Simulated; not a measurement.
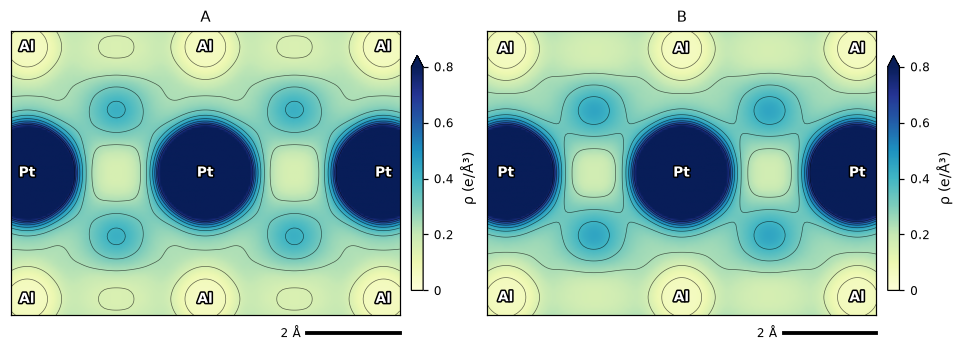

AlPt3. The valence charge density (pseudo) of two cells that differ in size, on the (110) plane of each (indices in the axes of the calculation cell), at one length scale and on one colour scale: A has 14.4 Å³ an atom and B 13.8.

Method: Kohn-Sham DFT of a periodic cell, PBE, built-in PAW.

Core electrons are frozen (PAW), and the valence fields are smoothed inside the atomic spheres.

The larger cell:

```
Pt Al
1.0
     3.86382    0.00000    0.00000
     0.00000    3.86382    0.00000
     0.00000    0.00000    3.86382
Pt Al
3 1
Direct
  0.50000 0.00000 0.50000
  0.50000 0.50000 0.00000
  0.00000 0.50000 0.50000
  0.00000 0.00000 0.00000
```

The smaller cell: a = 3.811 Å, b = 3.811 Å, c = 3.811 Å, α = 90.00°, β = 90.00°, γ = 90.00°.

What does the compression do to the bonding and the properties?

Answer. From the larger cell to the smaller, Al–Pt goes from 2.73 to 2.69 Å, and the density at its midpoint from 0.32 to 0.34 e/Å³; the pressure goes from 11 to 24 GPa.

Time and hardware: of two timed runs behind this (PBE single point; inputs of 4 atoms), the shorter needed 1.2 s of wall time and the longer 1.5 s, on 2 threads of Arm Neoverse V2. The hosts were shared, and the program was a development build.
